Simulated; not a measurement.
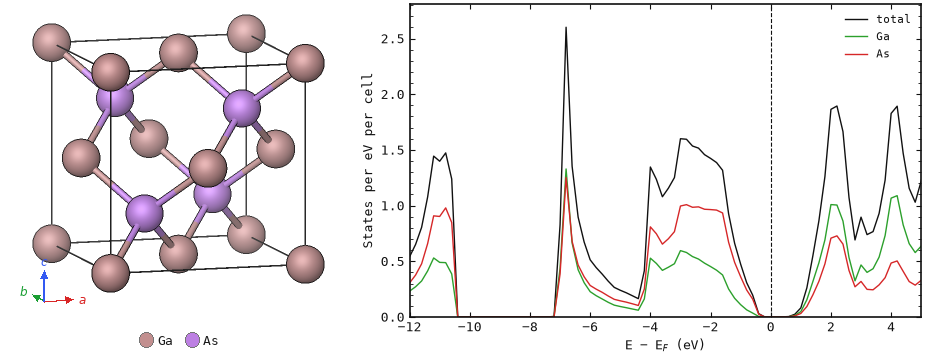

Density of states of GaAs, space group F-43m (No. 216), 2 atoms in the cell, beside the structure. Computed with an electronic-structure code: DFT, PBE, all-electron LAPW, scalar-relativistic, no spin polarisation, 10×10×10 k mesh, Fermi-Dirac smearing of 0.08 eV. Energies are counted from the Fermi level. The partial curves are projected on atomic shells.

There is a gap; over the k points computed it is 0.52 eV. By projected weight, the top eV of the valence band is As (75 %) and Ga (25 %). The upper group of valence states starts about 6.7 eV under the valence-band top (which lies at −0.3 eV on this axis), with a gap beneath it; it holds about 6 electrons a cell. The tallest peak in the window is at −6.8 eV; by projected weight it is Ga (50 %) and As (50 %).

The run behind this (2 atoms in its input) took 17 s of wall time on one thread (processor not recorded). The program was a development build.
